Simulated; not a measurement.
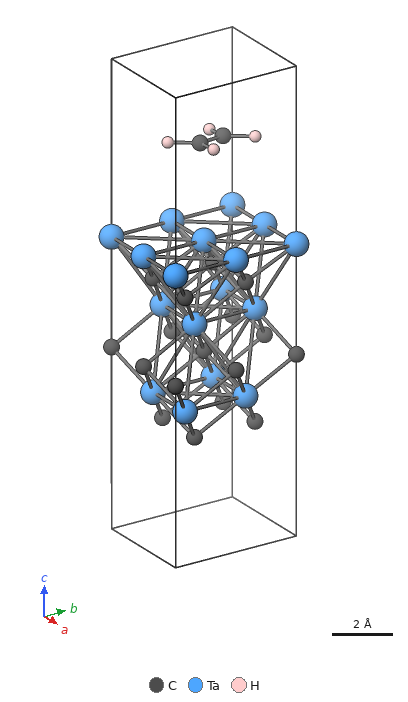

Figure 1. The input geometry (ball-and-stick view of the cell of the calculation, with the vacuum cut short, seen slightly off an axis). An atom can appear more than once, as a periodic image.

Geometry relaxation of Ta6H2C7 (part 1 of 3)

Ta6H2C7 (slab, 30 atoms in the cell), computed with DFT PBE+D3(BJ), scalar-relativistic, plane waves, PAW, no spin polarisation.

The structure derives from an entry of the Crystallography Open Database. The input holds or restrains some coordinates. It belongs to a series of runs on one base structure; here: 1 C2H4 a cell, flat, over a hollow Ta-Ta-Ta site.

**The program's output**
```
Engine: dft, aarch64-unknown-linux-gnu
Pseudopotentials: kind: paw
Pseudopotential: C, paw, valence charge 4, recommended cutoff 420 eV (normal), C.paw
Pseudopotential: Ta, paw, valence charge 13, recommended cutoff 420 eV (normal), Ta.paw
Pseudopotential: H, paw, valence charge 1, recommended cutoff 420 eV (normal), H.paw
Functional definition: PBE
  parameter kappa = 0.804
  parameter beta = 0.06672455060314922
  exchange = pbe_x(kappa = kappa, mu = beta*pi^2/3)
  correlation = pbe_c(beta = beta)
Crystal: 30 atoms, lattice volume = 835.358 Å³
Basis set: ecut = 420 eV, 16353 PW (Γ), exchange–correlation on 90×90×360 points (8 copies of the dense FFT grid, shifted against one another)
Bands: 138, of which v1, the nominal top of the filled ones, is band 108 counted from 1 (107 counted from 0)
Symmetry: 1 space group operations
Space group: P1 (ITA 1), of the structure as read, at distance tolerance 9.4e-5 Å
k-points: 10 of 16 (time reversal used)
Non-local potential: C, projectors of the file, l = 0: 2, l = 1: 2, l = 2: 1
Non-local potential: Ta, projectors of the file, l = 0: 3, l = 1: 2, l = 2: 2, l = 3: 1
Non-local potential: H, projectors of the file, l = 0: 2, l = 1: 1
PAW form: soft (Blöchl's): semilocal exchange-correlation on the pseudo side does not see the compensation charge
PAW one-centre angular grid: C, 110 points (default); XC on 64 Gauss nodes
PAW one-centre angular grid: Ta, 590 points (default); XC on 64 Gauss nodes
PAW one-centre angular grid: H, 110 points (default); XC on 64 Gauss nodes
Initial density: superposition of atomic densities (neutral atoms: chi_scale 0, normalization atom), corrected by the library's trained network
Initial wavefunctions: pseudopotential atomic-orbital guess
Functional: x = pbe(κ = 0.804, μ = 0.2195149727645171), c = pbe(β = 0.06672455060314922)
SCF iter   1: F=—  HF=-122766.712290 eV  |F-HF|=—  |Δ(HF+E_count)|=         —  Δρ=5.75e-3  dr2=1.75e0  ethr=1.77e-3  p=0.346 e·Å  D=7.49e-2 V/Å  ΔV_dip=-1.83 eV  dr2_dipole=6.82e-1  V_vac-E_F(+/−)=4.67/6.50 eV  ⟨swp⟩=8.7  Hψ=7170  notcnv=0  defer=21
efield: sawtooth ramp at fractional position 0.9947 (placed from the atoms, in the widest stretch of the axis that holds none; the zero of the levels goes with the place), width 0.0400; the density the first Hamiltonian is built on has a dipole p = 0.346 e·Å; the dipole correction subtracts the counter field D = 7.49e-2 V/Å, which shifts the + side's vacuum level by -1.83 eV against the − side's; the planar-averaged density in the ramp window peaks in size at 2.4e-5 e/Å³
preconditioner: auto → LDOS  [metal: Δε(μ)=0.036 eV  Ē_g=7.715 eV  σ=0.100 eV  W_gap=0.20  n_scr=148 (ndim 8)  ℏωp=14.1 eV  f_vac=0.548  D(μ)=20.58/eV (n_scr^D=124)  β→1.0]
SCF iter   2: F=—  HF=-122766.618860 eV  |F-HF|=—  |Δ(HF+E_count)|=   9.34e-2  Δρ=2.67e-3  dr2=2.35e-1  ethr=8.12e-4  p=0.602 e·Å  D=1.30e-1 V/Å  ΔV_dip=-3.18 eV  dr2_dipole=3.26e-2  V_vac-E_F(+/−)=3.56/6.74 eV  ⟨swp⟩=2.0  Hψ=2158  notcnv=0  defer=140
SCF iter   3: F=—  HF=-122766.608820 eV  |F-HF|=—  |Δ(HF+E_count)|=   1.00e-2  Δρ=1.52e-3  dr2=7.46e-2  ethr=1.09e-4  p=0.554 e·Å  D=1.20e-1 V/Å  ΔV_dip=-2.93 eV  dr2_dipole=7.47e-3  V_vac-E_F(+/−)=3.86/6.78 eV  ⟨swp⟩=2.0  Hψ=1846  notcnv=0  defer=140
SCF iter   4: F=—  HF=-122766.601080 eV  |F-HF|=—  |Δ(HF+E_count)|=   7.74e-3  Δρ=5.51e-4  dr2=8.12e-3  ethr=3.45e-5  p=0.580 e·Å  D=1.26e-1 V/Å  ΔV_dip=-3.07 eV  dr2_dipole=9.24e-4  V_vac-E_F(+/−)=3.74/6.80 eV  ⟨swp⟩=2.0  Hψ=1794  notcnv=0  defer=140
SCF iter   5: F=—  HF=-122766.600154 eV  |F-HF|=—  |Δ(HF+E_count)|=   9.26e-4  Δρ=2.45e-4  dr2=1.27e-3  ethr=3.76e-6  p=0.576 e·Å  D=1.25e-1 V/Å  ΔV_dip=-3.05 eV  dr2_dipole=4.94e-5  V_vac-E_F(+/−)=3.76/6.81 eV  ⟨swp⟩=2.1  Hψ=1995  notcnv=0  defer=118
SCF iter   6: F=—  HF=-122766.600118 eV  |F-HF|=—  |Δ(HF+E_count)|=   3.57e-5  Δρ=7.80e-5  dr2=8.11e-5  ethr=5.90e-7  p=0.575 e·Å  D=1.25e-1 V/Å  ΔV_dip=-3.04 eV  dr2_dipole=2.36e-6  V_vac-E_F(+/−)=3.77/6.81 eV  ⟨swp⟩=2.0  Hψ=1795  notcnv=0  defer=118
SCF iter   7: F=-122766.600130 eV  HF=-122766.600130 eV  |F-HF|=2.19e-7  |Δ(HF+E_count)|=   1.19e-5  Δρ=2.67e-5  dr2=8.00e-6  ethr=1.85e-8  p=0.575 e·Å  D=1.25e-1 V/Å  ΔV_dip=-3.04 eV  dr2_dipole=3.83e-7  V_vac-E_F(+/−)=3.77/6.81 eV  ⟨swp⟩=28.6  Hψ=18066  notcnv=0
SCF 1 converged in 7 iterations: F = -122766.600130 eV  dr2 = 8.00e-6
  greatest PAW one-centre occupation: 0.999 electrons in one spin orbital (limit 2), on the Ta atom at site 6 (counted from 0), in its partial waves of l = 0
relax step   1: F+E_penalty+E_count = -122766.60012977 eV  Δ(F+E_penalty+E_count) = +0.000e0 eV  max|allowed force component| = 1.141e0 eV/Å  Δτ_max = 0.0000 Å  (7 SCF iters, dr2 threshold 4.00e-5 eV, accepted)
Initial density: handed on by an earlier stage of this run
Initial wavefunctions: those handed on with the density
iter 1 solved again at ethr=1.95e-4 eV; its pass at ethr=3.10e-3 eV (dr2=4.21e-1 eV) is discarded
SCF iter   1: F=—  HF=-122766.943561 eV  |F-HF|=—  |Δ(HF+E_count)|=         —  Δρ=8.40e-3  dr2=4.35e-1  ethr=1.95e-4  p=0.575 e·Å  D=1.25e-1 V/Å  ΔV_dip=-3.04 eV  dr2_dipole=1.54e-2  V_vac-E_F(+/−)=3.76/6.80 eV  ⟨swp⟩=2.0  Hψ=5261  notcnv=0  defer=75
efield: sawtooth ramp at fractional position 0.9947 (handed on by an earlier solve), width 0.0400; the density the first Hamiltonian is built on has a dipole p = 0.575 e·Å; the dipole correction subtracts the counter field D = 1.25e-1 V/Å, which shifts the + side's vacuum level by -3.04 eV against the − side's; the planar-averaged density in the ramp window peaks in size at 5.7e-6 e/Å³
preconditioner: auto → LDOS  [metal: Δε(μ)=0.007 eV  Ē_g=7.704 eV  σ=0.100 eV  W_gap=0.04  n_scr=148 (ndim 8)  ℏωp=14.1 eV  f_vac=0.549  D(μ)=17.68/eV (n_scr^D=92)  β→1.0]
SCF iter   2: F=—  HF=-122766.906759 eV  |F-HF|=—  |Δ(HF+E_count)|=   3.68e-2  Δρ=3.86e-3  dr2=2.33e-1  ethr=1.95e-4  p=0.669 e·Å  D=1.45e-1 V/Å  ΔV_dip=-3.54 eV  dr2_dipole=8.61e-4  V_vac-E_F(+/−)=3.26/6.80 eV  ⟨swp⟩=3.0  Hψ=2730  notcnv=0  defer=75
SCF iter   3: F=—  HF=-122766.833347 eV  |F-HF|=—  |Δ(HF+E_count)|=   7.34e-2  Δρ=5.74e-4  dr2=4.41e-3  ethr=1.08e-4  p=0.606 e·Å  D=1.31e-1 V/Å  ΔV_dip=-3.21 eV  dr2_dipole=5.90e-4  V_vac-E_F(+/−)=3.59/6.80 eV  ⟨swp⟩=3.0  Hψ=1995  notcnv=0  defer=75
SCF iter   4: F=—  HF=-122766.832650 eV  |F-HF|=—  |Δ(HF+E_count)|=   6.97e-4  Δρ=2.07e-4  dr2=1.06e-3  ethr=2.04e-6  p=0.611 e·Å  D=1.32e-1 V/Å  ΔV_dip=-3.23 eV  dr2_dipole=2.41e-4  V_vac-E_F(+/−)=3.57/6.80 eV  ⟨swp⟩=3.0  Hψ=2499  notcnv=0  defer=118
SCF iter   5: F=—  HF=-122766.832549 eV  |F-HF|=—  |Δ(HF+E_count)|=   1.01e-4  Δρ=5.87e-5  dr2=9.96e-5  ethr=4.93e-7  p=0.611 e·Å  D=1.32e-1 V/Å  ΔV_dip=-3.23 eV  dr2_dipole=2.14e-5  V_vac-E_F(+/−)=3.57/6.80 eV  ⟨swp⟩=2.1  Hψ=1800  notcnv=0  defer=118
SCF iter   6: F=-122766.832538 eV  HF=-122766.832550 eV  |F-HF|=1.26e-5  |Δ(HF+E_count)|=   1.13e-6  Δρ=2.72e-5  dr2=1.43e-5  ethr=3.77e-8  p=0.611 e·Å  D=1.32e-1 V/Å  ΔV_dip=-3.23 eV  dr2_dipole=1.77e-6  V_vac-E_F(+/−)=3.57/6.80 eV  ⟨swp⟩=26.5  Hψ=17587  notcnv=0
SCF 2 converged in 6 iterations: F = -122766.832538 eV  dr2 = 1.43e-5
relax step   2: F+E_penalty+E_count = -122766.83253752 eV  Δ(F+E_penalty+E_count) = -2.324e-1 eV  max|allowed force component| = 1.590e0 eV/Å  Δτ_max = 0.1948 Å  (6 SCF iters, dr2 threshold 8.14e-5 eV, accepted)
[... from here on the SCF iterations and repeated set-up lines of each step are left out, up to the last step ...]
SCF 3 converged in 6 iterations: F = -122767.077203 eV  dr2 = 2.04e-5
relax step   3: F+E_penalty+E_count = -122767.07720336 eV  Δ(F+E_penalty+E_count) = -2.447e-1 eV  max|allowed force component| = 1.442e0 eV/Å  Δτ_max = 0.1942 Å  (6 SCF iters, dr2 threshold 1.00e-4 eV, accepted)
SCF 4 converged in 5 iterations: F = -122767.377199 eV  dr2 = 6.31e-5
relax step   4: F+E_penalty+E_count = -122767.37719908 eV  Δ(F+E_penalty+E_count) = -3.000e-1 eV  max|allowed force component| = 1.564e0 eV/Å  Δτ_max = 0.1948 Å  (5 SCF iters, dr2 threshold 1.00e-4 eV, accepted)
SCF 5 converged in 5 iterations: F = -122767.690558 eV  dr2 = 3.39e-5
relax step   5: F+E_penalty+E_count = -122767.69055797 eV  Δ(F+E_penalty+E_count) = -3.134e-1 eV  max|allowed force component| = 1.297e0 eV/Å  Δτ_max = 0.1919 Å  (5 SCF iters, dr2 threshold 1.00e-4 eV, accepted)
SCF 6 converged in 5 iterations: F = -122767.967904 eV  dr2 = 3.26e-5
relax step   6: F+E_penalty+E_count = -122767.96790445 eV  Δ(F+E_penalty+E_count) = -2.773e-1 eV  max|allowed force component| = 6.582e-1 eV/Å  Δτ_max = 0.1968 Å  (5 SCF iters, dr2 threshold 1.00e-4 eV, accepted)
SCF 7 converged in 5 iterations: F = -122768.106841 eV  dr2 = 5.71e-5
relax step   7: F+E_penalty+E_count = -122768.10684053 eV  Δ(F+E_penalty+E_count) = -1.389e-1 eV  max|allowed force component| = 3.547e-1 eV/Å  Δτ_max = 0.1950 Å  (5 SCF iters, dr2 threshold 1.00e-4 eV, accepted)
SCF 8 converged in 5 iterations: F = -122768.164740 eV  dr2 = 2.51e-5
relax step   8: F+E_penalty+E_count = -122768.16474010 eV  Δ(F+E_penalty+E_count) = -5.790e-2 eV  max|allowed force component| = 2.820e-1 eV/Å  Δτ_max = 0.2000 Å  (5 SCF iters, dr2 threshold 3.24e-5 eV, accepted)
SCF 9 converged in 5 iterations: F = -122768.183425 eV  dr2 = 1.12e-5
relax step   9: F+E_penalty+E_count = -122768.18342483 eV  Δ(F+E_penalty+E_count) = -1.868e-2 eV  max|allowed force component| = 1.469e-1 eV/Å  Δτ_max = 0.1000 Å  (5 SCF iters, dr2 threshold 2.31e-5 eV, accepted)
SCF 10 converged in 6 iterations: F = -122768.208011 eV  dr2 = 2.78e-6
relax step  10: F+E_penalty+E_count = -122768.20801071 eV  Δ(F+E_penalty+E_count) = -2.459e-2 eV  max|allowed force component| = 2.070e-1 eV/Å  Δτ_max = 0.2000 Å  (6 SCF iters, dr2 threshold 5.85e-6 eV, accepted)
SCF 11 converged in 6 iterations: F = -122768.234625 eV  dr2 = 3.23e-6
relax step  11: F+E_penalty+E_count = -122768.23462522 eV  Δ(F+E_penalty+E_count) = -2.661e-2 eV  max|allowed force component| = 2.384e-1 eV/Å  Δτ_max = 0.1674 Å  (6 SCF iters, dr2 threshold 1.16e-5 eV, accepted)
SCF 12 converged in 5 iterations: F = -122768.275908 eV  dr2 = 1.69e-5
relax step  12: F+E_penalty+E_count = -122768.27590780 eV  Δ(F+E_penalty+E_count) = -4.128e-2 eV  max|allowed force component| = 2.379e-1 eV/Å  Δτ_max = 0.1980 Å  (5 SCF iters, dr2 threshold 5.69e-5 eV, accepted)
SCF 13 converged in 5 iterations: F = -122768.313466 eV  dr2 = 1.73e-5
relax step  13: F+E_penalty+E_count = -122768.31346570 eV  Δ(F+E_penalty+E_count) = -3.756e-2 eV  max|allowed force component| = 1.891e-1 eV/Å  Δτ_max = 0.1967 Å  (5 SCF iters, dr2 threshold 5.63e-5 eV, accepted)
SCF 14 converged in 5 iterations: F = -122768.330449 eV  dr2 = 2.07e-5
relax step  14: F+E_penalty+E_count = -122768.33044907 eV  Δ(F+E_penalty+E_count) = -1.698e-2 eV  max|allowed force component| = 2.530e-1 eV/Å  Δτ_max = 0.1959 Å  (5 SCF iters, dr2 threshold 2.26e-5 eV, accepted)
SCF 15 converged in 5 iterations: F = -122768.343183 eV  dr2 = 5.25e-6
relax step  15: F+E_penalty+E_count = -122768.34318293 eV  Δ(F+E_penalty+E_count) = -1.273e-2 eV  max|allowed force component| = 4.285e-2 eV/Å  Δτ_max = 0.1034 Å  (5 SCF iters, dr2 threshold 4.05e-5 eV, accepted)
SCF iter   1: F=—  HF=-122768.346627 eV  |F-HF|=—  |Δ(HF+E_count)|=         —  Δρ=1.58e-3  dr2=1.05e-2  ethr=4.59e-5  p=0.548 e·Å  D=1.19e-1 V/Å  ΔV_dip=-2.90 eV  dr2_dipole=2.72e-6  V_vac-E_F(+/−)=3.89/6.79 eV  ⟨swp⟩=3.0  Hψ=2475  notcnv=0  defer=126
efield: sawtooth ramp at fractional position 0.9947 (handed on by an earlier solve), width 0.0400; the density the first Hamiltonian is built on has a dipole p = 0.548 e·Å; the dipole correction subtracts the counter field D = 1.19e-1 V/Å, which shifts the + side's vacuum level by -2.90 eV against the − side's; the planar-averaged density in the ramp window peaks in size at 6.5e-6 e/Å³
preconditioner: auto → LDOS  [metal: Δε(μ)=0.033 eV  Ē_g=7.829 eV  σ=0.100 eV  W_gap=0.18  n_scr=148 (ndim 8)  ℏωp=14.1 eV  f_vac=0.563  D(μ)=16.84/eV (n_scr^D=80)  β→1.0]
SCF iter   2: F=—  HF=-122768.345113 eV  |F-HF|=—  |Δ(HF+E_count)|=   1.51e-3  Δρ=3.43e-4  dr2=1.95e-3  ethr=4.87e-6  p=0.546 e·Å  D=1.18e-1 V/Å  ΔV_dip=-2.89 eV  dr2_dipole=3.22e-6  V_vac-E_F(+/−)=3.90/6.79 eV  ⟨swp⟩=3.0  Hψ=2405  notcnv=0  defer=127
SCF iter   3: F=—  HF=-122768.344570 eV  |F-HF|=—  |Δ(HF+E_count)|=   5.43e-4  Δρ=9.17e-5  dr2=1.55e-4  ethr=9.04e-7  p=0.548 e·Å  D=1.19e-1 V/Å  ΔV_dip=-2.90 eV  dr2_dipole=7.54e-8  V_vac-E_F(+/−)=3.89/6.79 eV  ⟨swp⟩=3.0  Hψ=2233  notcnv=0  defer=127
SCF iter   4: F=—  HF=-122768.344541 eV  |F-HF|=—  |Δ(HF+E_count)|=   2.91e-5  Δρ=1.90e-5  dr2=4.37e-6  ethr=7.18e-8  p=0.548 e·Å  D=1.19e-1 V/Å  ΔV_dip=-2.90 eV  dr2_dipole=1.56e-7  V_vac-E_F(+/−)=3.89/6.79 eV  ⟨swp⟩=2.9  Hψ=2099  notcnv=0  defer=127
SCF iter   5: F=—  HF=-122768.344105 eV  |F-HF|=—  |Δ(HF+E_count)|=   4.36e-4  Δρ=6.77e-6  dr2=6.34e-7  ethr=2.03e-9  p=0.548 e·Å  D=1.19e-1 V/Å  ΔV_dip=-2.90 eV  dr2_dipole=3.86e-9  V_vac-E_F(+/−)=3.89/6.79 eV  ⟨swp⟩=2.8  Hψ=2307  notcnv=0  defer=127
SCF iter   6: F=—  HF=-122768.344105 eV  |F-HF|=—  |Δ(HF+E_count)|=   1.64e-7  Δρ=2.91e-6  dr2=1.45e-7  ethr=4.63e-11  p=0.548 e·Å  D=1.19e-1 V/Å  ΔV_dip=-2.90 eV  dr2_dipole=1.27e-9  V_vac-E_F(+/−)=3.89/6.79 eV  ⟨swp⟩=22.1  Hψ=13518  notcnv=0
SCF iter   7: F=-122768.344105 eV  HF=-122768.344105 eV  |F-HF|=7.26e-9  |Δ(HF+E_count)|=   6.50e-8  Δρ=1.41e-6  dr2=3.78e-8  ethr=4.63e-11  p=0.548 e·Å  D=1.19e-1 V/Å  ΔV_dip=-2.90 eV  dr2_dipole=3.49e-12  V_vac-E_F(+/−)=3.89/6.79 eV  ⟨swp⟩=12.1  Hψ=9898  notcnv=0
SCF 16 converged in 7 iterations: F = -122768.344105 eV  dr2 = 3.78e-8
relax step  16: F+E_penalty+E_count = -122768.34410533 eV  Δ(F+E_penalty+E_count) = -9.224e-4 eV  max|allowed force component| = 3.325e-2 eV/Å  Δτ_max = 0.0388 Å  (7 SCF iters, accepted)
```

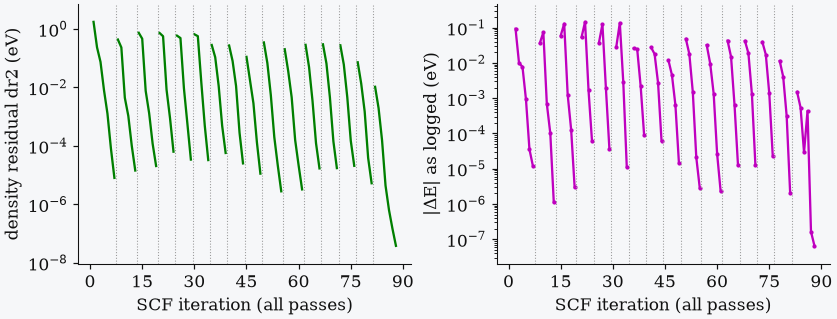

Figure 2. Convergence of the self-consistent field: density residual dr2 and size of the energy change against the SCF iteration. The dotted lines part the SCF passes of the relaxation: geometry steps, rejected trials and re-solves on a re-selected basis. The 16 passes take 5 to 7 iterations each, 88 in all.

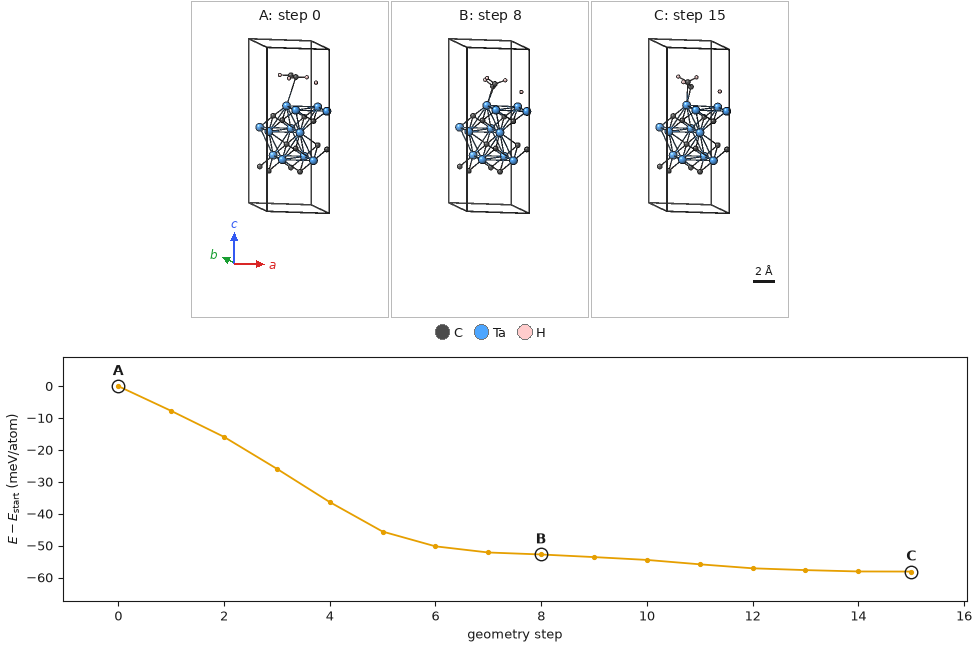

Figure 3. Frames of the restrained relaxation (ball-and-stick view of the cell of the calculation, with the vacuum cut short (origin shifted), seen slightly off an axis) above the curves, on which the letters mark them (the first geometry is step 0 here and step 1 in the log).

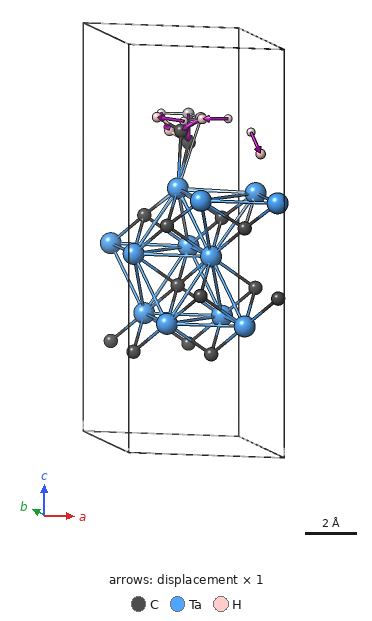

Figure 4. Start (faint) and end (solid) with the displacements as pink arrows, at true length (ball-and-stick view of the cell of the calculation, with the vacuum cut short (origin shifted), seen slightly off an axis). H30 moves most: 1.30 Å. Largest moves by element: H 1.30 Å, C 1.14 Å, Ta 0.07 Å. The cell doesn't change. Among the contacts that change: Ta21–C25 3.320 → 2.396 Å, Ta22–C25 3.320 → 2.419 Å, Ta21–C26 2.972 → 2.277 Å, C25–C26 1.331 → 1.479 Å. New near contacts form: Ta21–C25 (3.32 → 2.40 Å), Ta22–C25 (3.32 → 2.42 Å), Ta24–C25 (3.32 → 2.42 Å). Among the angles that change: Ta21–C26–H30 70.8° → 115.4°, Ta21–C26–C25 93.0° → 76.0°, H27–C25–H28 119.5° → 105.5°. After 15 geometry steps the energy has fallen by 58.1 meV per atom. Largest force component left free by the constraints: 1.1 eV/Å at the start, 0.033 eV/Å at the end. (Atoms are counted from 1 in the order of the input.)

Cost: the PBE+D3(BJ) relaxation behind this (30 atoms in its input) took 13 min of wall time on 4 threads of Arm Neoverse V1, with a peak memory of 2.7 GiB. Launch command: `dft run input.yaml --threads 4 --pin off --max-ram 10240MiB --backend cpu --events-out ev --progress --plain --runs-dir out`. The host was shared with other jobs. The program was a development build.
